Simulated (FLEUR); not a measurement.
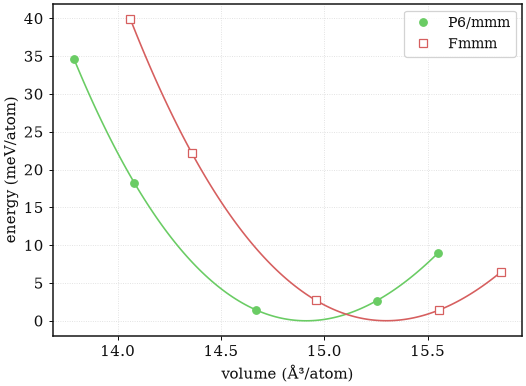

Calculation (FLEUR MaX-R8.1 (later development tree)): all-electron LAPW DFT, no spin polarisation; energies at scaled volumes of the given cell, shape and fractions fixed, counted from the fit's minimum, third-order Birch-Murnaghan fit. Level: r2SCAN.

```json
{"setting": "occupations", "value": "Fermi–Dirac"}
{"setting": "smearing width", "value": "0.05 eV"}
{"setting": "potentials", "value": "all electron"}
```

Energy against volume, with one curve for each structure, for Si. Each energy curve has its own zero, so the curves don't rank the structures.

Settings that differ: P6/mmm: k mesh 12×12×11; Fmmm: k mesh 8×8×8.

The fitted equilibrium volumes, smallest first, are P6/mmm 14.912, Fmmm 15.300 Å³/atom. The fitted bulk moduli, smallest first, are Fmmm 109.4, P6/mmm 113.5 GPa.

Caveats: the atomic fractions, and in a volume scan the shape, are frozen while scaling, which makes layered, chain and framework solids too stiff.
